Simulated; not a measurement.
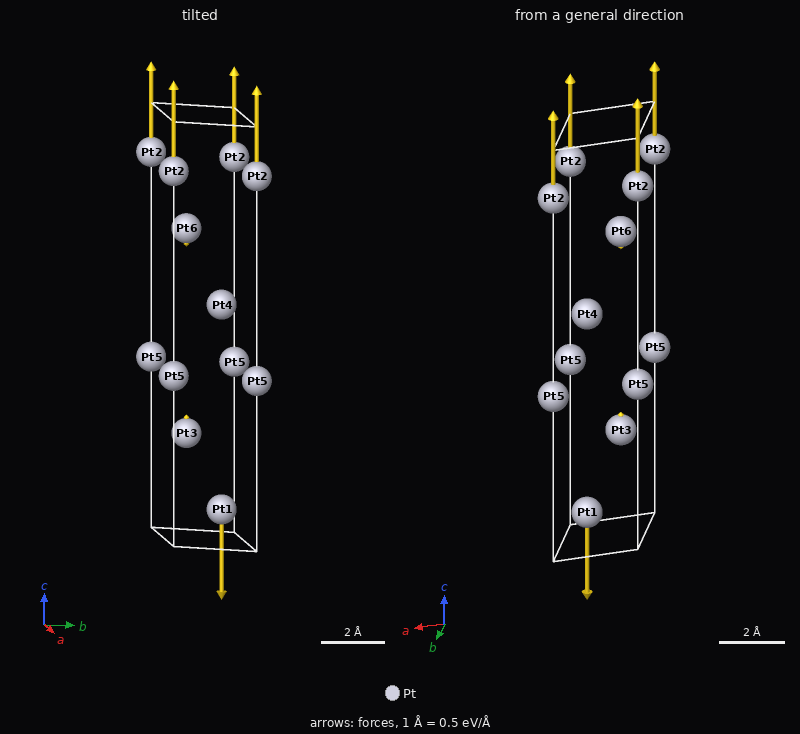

A spheres-only rendering, viewed slightly off an axis and from a general direction. The parallelepiped is the simulation cell. The arrows are the computed forces on the atoms.

System: Pt. Calculation details: DFT PBEsol, scalar-relativistic, plane waves, PAW; plane-wave cutoff 420 eV, Brillouin-zone sampling on a 24×24×5 mesh, Gaussian smearing of 0.15 eV, no spin polarisation.

**Has this structure been optimised to equilibrium?**

No. The atoms still feel forces of up to about 1.3 eV/Å, far above a usual threshold of 0.01 to 0.03 eV/Å.

**Which atom is pushed hardest?**

Pt1 and Pt2, about 1.3 eV/Å.

The model was built from a measured structure from the Crystallography Open Database. The crystal was then opened or pressed together across a cut. It was run through an electronic-structure code as a DFT input.

The PBEsol single point behind this (6 atoms in its input) took 36 s (wall time) on 2 threads of Arm Neoverse V2, with a peak memory of 1.2 GiB. The host was shared, and the program was a development build.
